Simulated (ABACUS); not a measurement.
**Run report: BN, geometry relaxation (part 2 of 2)**

BN (2 atoms in the cell); Kohn-Sham DFT of a periodic cell, MS2, SG15 ONCV 1.2 PBE (ABACUS 3.10.1); cutoff 1319.75 eV, 8×8×8 k-mesh, fermi-dirac of 0.05 eV. The structure derives from a Materials Project entry. The run did not end well.

Geometry of the input (Å; fractional positions):
```
1.2511  0.7223  3.3729
-1.2511  0.7223  3.3729
0.0000  -1.4447  3.3729
N  0.6672  0.6672  0.6672
B  0.0003  0.0003  0.0003
```

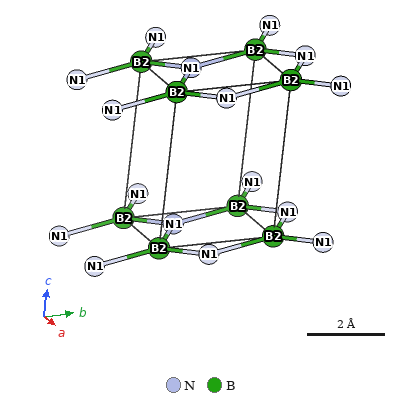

Figure 1. The geometry at step 5 of the log (ball-and-stick view of the reduced cell, seen slightly off an axis; neighbours outside the cell are drawn fainter; atoms are numbered from 1 in the order of the input).

What the program printed, continued:
```
 SETUP K-POINTS
                                    nspin = 1
                   Input type of k points = Monkhorst-Pack(Gamma)
                                   nkstot = 512
                       right hand lattice = 1
(for reciprocal lattice: )
                             BRAVAIS TYPE = 7
                     BRAVAIS LATTICE NAME = 07. Rhombohedral (Trigonal) cell
                                    ibrav = 7
                       right hand lattice = 1
(for k-lattice: )
                             BRAVAIS TYPE = 7
                     BRAVAIS LATTICE NAME = 07. Rhombohedral (Trigonal) cell
                                    ibrav = 7
                       right hand lattice = 1
                        ROTATION MATRICES = 12
                               nkstot_ibz = 65
K-POINTS REDUCTION ACCORDING TO SYMMETRY
     IBZ    DIRECT_X    DIRECT_Y    DIRECT_Z  WEIGHT  ibz2bz
       1  0.00000000  0.00000000  0.00000000  0.0020       0
       2  0.12500000  0.00000000  0.00000000  0.0117       1
       3  0.25000000  0.00000000  0.00000000  0.0117       2
       4  0.37500000  0.00000000  0.00000000  0.0117       3
       5  0.50000000  0.00000000  0.00000000  0.0059       4
       6  0.12500000  0.12500000  0.00000000  0.0117       9
       7  0.25000000  0.12500000  0.00000000  0.0234      10
       8  0.37500000  0.12500000  0.00000000  0.0234      11
       9  0.50000000  0.12500000  0.00000000  0.0234      12
      10 -0.12500000  0.37500000  0.00000000  0.0234      13
      11 -0.12500000  0.25000000  0.00000000  0.0234      14
      12 -0.12500000  0.12500000  0.00000000  0.0117      15
      13  0.25000000  0.25000000  0.00000000  0.0117      18
      14  0.37500000  0.25000000  0.00000000  0.0234      19
      15  0.50000000  0.25000000  0.00000000  0.0234      20
      16 -0.25000000  0.37500000  0.00000000  0.0234      21
      17 -0.25000000  0.25000000  0.00000000  0.0117      22
      18  0.37500000  0.37500000  0.00000000  0.0117      27
      19  0.50000000  0.37500000  0.00000000  0.0234      28
      20 -0.37500000  0.37500000  0.00000000  0.0117      29
      21  0.50000000  0.50000000  0.00000000  0.0059      36
      22  0.12500000  0.12500000  0.12500000  0.0039      73
      23  0.12500000  0.12500000  0.25000000  0.0117      74
      24  0.12500000  0.12500000  0.37500000  0.0117      75
      25  0.50000000  0.12500000  0.12500000  0.0117      76
      26 -0.12500000  0.37500000 -0.12500000  0.0117      77
      27 -0.25000000  0.12500000  0.12500000  0.0117      78
      28 -0.12500000  0.12500000  0.12500000  0.0117      79
      29  0.25000000  0.25000000  0.12500000  0.0117      82
      30  0.37500000  0.25000000  0.12500000  0.0234      83
[... 35 further k points ...]

                               nkstot now = 65
[... K-POINTS DIRECT COORDINATES: 65 rows ...]

           k-point number in this process = 17
       minimum distributed K point number = 16
[... stars of the k points ...]

[... K-POINTS CARTESIAN COORDINATES: 17 rows ...]

[... K-POINTS DIRECT COORDINATES: 17 rows ...]

 SETUP PLANE WAVES FOR WAVE FUNCTIONS
     energy cutoff for wavefunc (unit:Ry) = 97
              fft grid for wave functions = [ 96, 96, 96 ]
                    number of plane waves = 8219
                         number of sticks = 731

 PARALLEL PW FOR WAVE FUNCTIONS
     PROC   COLUMNS(POT)             PW
        1            731           8219
 --------------- sum -------------------
        1            731           8219

 SETUP NONLOCAL PSEUDOPOTENTIALS IN PLANE WAVE BASIS
 N non-local projectors:
 projector 1 L=0
 projector 2 L=0
 projector 3 L=1
 projector 4 L=1
 B non-local projectors:
 projector 1 L=0
 projector 2 L=0
 projector 3 L=1
 projector 4 L=1
      TOTAL NUMBER OF NONLOCAL PROJECTORS = 16

 Init Non-Local PseudoPotential table :
 Init Non-Local-Pseudopotential done.

                                     npwx = 6798

 -------------------------------------------
 SELF-CONSISTENT
 -------------------------------------------

                                 init_chg = atomic

 PW ALGORITHM --------------- ION=   1  ELEC=   1--------------------------------

 Density error is 0.0845623864171
                          Error Threshold = 0.01
----------------------------------------------------------
     Energy           Rydberg                 eV
----------------------------------------------------------
 E_KohnSham     -24.7812576851       -337.1663081230
 E_Harris       -23.9940581763       -326.4559093412
 E_Fermi        -0.0566059942        -0.7701640626
----------------------------------------------------------
```

File opt.log:
```
      Step          Energy          fmax
FIRE:    0     -341.482674        6.669450
FIRE:    1     -341.439807        4.765752
FIRE:    2     -340.860682        4.756979
FIRE:    3     -339.845081        4.743911
FIRE:    4     -338.794398        4.728646
FIRE:    5     -337.975510        4.714465
FIRE:    6     -337.488800        4.708373
FIRE:    7     -337.316048        4.706447
FIRE:    8     -337.407600        4.707579
FIRE:    9     -337.696537        4.705913
```

File warning.log:
```
dft_functional readin is: MGGA_X_MS2+GGA_C_REGTPSS
 dft_functional in pseudopot file is: PBE
 Please make sure this is what you need
 dft_functional readin is: MGGA_X_MS2+GGA_C_REGTPSS
 dft_functional in pseudopot file is: PBE
 Please make sure this is what you need
                            startmag_type = 2
                       charge from rho_at = 4.99741
                         charge should be = 5
                            startmag_type = 2
                       charge from rho_at = 2.98289
                         charge should be = 3

 SETUP ATOMIC RHO FOR SPIN 1
                 Electron number from rho = 8
           total electron number from rho = 8
                                should be = 8
                 charge before normalized = 8
                  charge after normalized = 8
```

Trajectory as extended XYZ (Å, eV, eV/Å), 10 frames, from step=0 to step=9:
```
2
Lattice="1.2511 0.7223 3.3729 -1.2511 0.7223 3.3729 0.0000 -1.4447 3.3729" Properties=species:S:1:pos:R:3:forces:R:3 step=0 energy=-341.48267 pressure_GPa=105.75
N     0.0000    0.0000    6.7517    0.0000   0.0000   0.0015
B     0.0000    0.0000    0.0033    0.0000   0.0000  -0.0015
2
Lattice="1.2935 0.7468 3.4543 -1.2935 0.7468 3.4543 0.0000 -1.4937 3.4543" Properties=species:S:1:pos:R:3:forces:R:3 step=1 energy=-341.43981 pressure_GPa=75.33
N     0.0000    0.0000    6.9146    0.0000   0.0000  -0.0015
B     0.0000    0.0000    0.0034    0.0000   0.0000   0.0015
2
Lattice="1.3686 0.7902 3.6255 -1.3686 0.7902 3.6255 0.0000 -1.5804 3.6255" Properties=species:S:1:pos:R:3:forces:R:3 step=2 energy=-340.86068 pressure_GPa=39.41
N     0.0000    0.0000    7.2573    0.0000   0.0000  -0.0061
B     0.0000    0.0000    0.0036    0.0000   0.0000   0.0061
2
Lattice="1.4450 0.8343 3.8653 -1.4450 0.8343 3.8653 0.0000 -1.6686 3.8653" Properties=species:S:1:pos:R:3:forces:R:3 step=3 energy=-339.84508 pressure_GPa=18.56
N     0.0000    0.0000    7.7372    0.0000   0.0000  -0.0104
B     0.0000    0.0000    0.0039    0.0000   0.0000   0.0104
2
Lattice="1.5099 0.8718 4.1803 -1.5099 0.8718 4.1803 0.0000 -1.7435 4.1803" Properties=species:S:1:pos:R:3:forces:R:3 step=4 energy=-338.79440 pressure_GPa=8.67
N     0.0000    0.0000    8.3675    0.0000   0.0000  -0.0103
B     0.0000    0.0000    0.0045    0.0000   0.0000   0.0103
2
Lattice="1.5572 0.8991 4.5739 -1.5572 0.8991 4.5739 -0.0000 -1.7981 4.5739" Properties=species:S:1:pos:R:3:forces:R:3 step=5 energy=-337.97551 pressure_GPa=4.43
N     0.0000    0.0000    9.1550    0.0000   0.0000  -0.0079
B     0.0000    0.0000    0.0053    0.0000   0.0000   0.0079
2
Lattice="1.5849 0.9150 5.0391 -1.5849 0.9150 5.0391 -0.0000 -1.8301 5.0391" Properties=species:S:1:pos:R:3:forces:R:3 step=6 energy=-337.48880 pressure_GPa=2.76
N     0.0000    0.0000   10.0855    0.0000   0.0000  -0.0075
B     0.0000    0.0000    0.0063    0.0000   0.0000   0.0075
2
Lattice="1.5946 0.9207 5.5670 -1.5946 0.9207 5.5670 -0.0000 -1.8413 5.5670" Properties=species:S:1:pos:R:3:forces:R:3 step=7 energy=-337.31605 pressure_GPa=2.18
N     0.0000    0.0000   11.1414    0.0000   0.0000   0.0034
B     0.0000    0.0000    0.0076    0.0000   0.0000  -0.0034
2
Lattice="1.5894 0.9176 6.1518 -1.5894 0.9176 6.1518 -0.0000 -1.8353 6.1518" Properties=species:S:1:pos:R:3:forces:R:3 step=8 energy=-337.40760 pressure_GPa=2.12
N     0.0000    0.0000   12.3113    0.0000   0.0000   0.0127
B     0.0000    0.0000    0.0089    0.0000   0.0000  -0.0127
2
Lattice="1.5730 0.9082 6.7915 -1.5730 0.9082 6.7915 -0.0000 -1.8164 6.7915" Properties=species:S:1:pos:R:3:forces:R:3 step=9 energy=-337.69654 pressure_GPa=2.41
N     0.0000    0.0000   13.5914    0.0000   0.0000   0.0180
B     0.0000    0.0000    0.0098    0.0000   0.0000  -0.0180
```

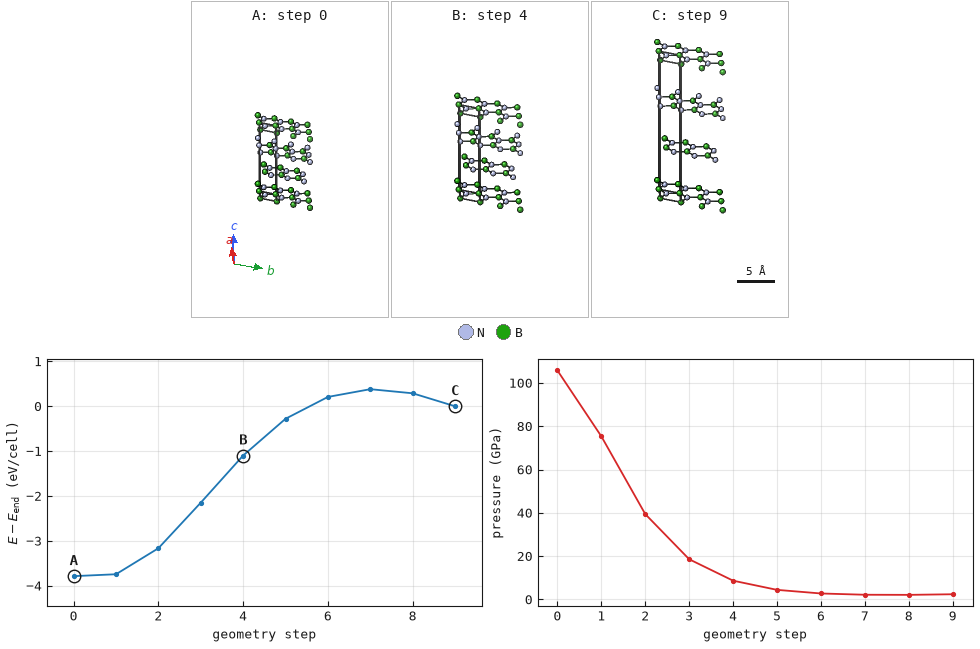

Figure 2. Frames of the relaxation (ball-and-stick view of the cell 3 times as large as that of the calculation, set on its symmetry axes, repeated 2 × 3 × 1, seen at an oblique angle) above the curves, on which the letters mark them (steps are counted from 0).

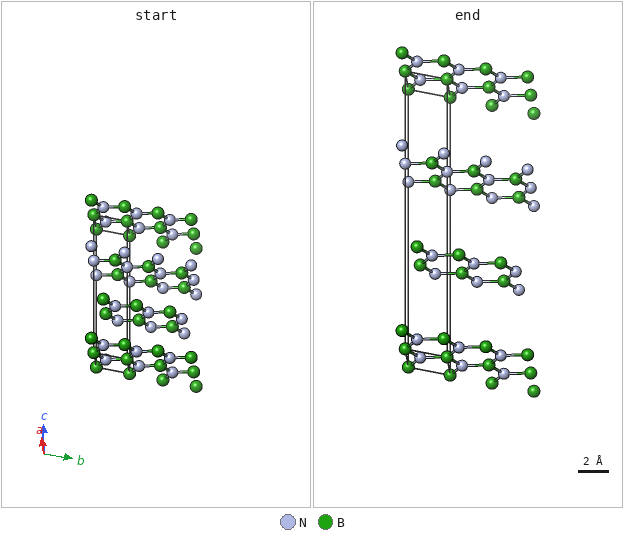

Figure 3. Before (left) and after (right) the relaxation, at one scale (ball-and-stick view of the cell 3 times as large as that of the calculation, set on its symmetry axes, repeated 2 × 3 × 1, seen at an oblique angle). The run was cut off at its time limit before it had confirmed the relaxation, so the last structure need not be the relaxed one. No atom moves by more than 0.005 Å relative to the cell. The volume changes by +218.3 %, with a = b 2.502 → 3.146 Å (+25.7 %), c 10.119 → 20.374 Å (+101.4 %). Among the contacts that change: N1–B2 1.445 → 1.816 Å. The space group stays R3m (No. 160). After 9 geometry steps the energy has risen by 3.786 eV per cell of the calculation. The largest force component goes from 0.0015 to 0.018 eV/Å. The pressure goes from 105.75 to 2.41 GPa. (Atoms are counted from 1 in the order of the input.)

The ABACUS run behind this (2 atoms in its input, one SCF iteration) was stopped at its time limit on 4 MPI ranks of Intel Xeon Platinum 8488C (Sapphire Rapids).
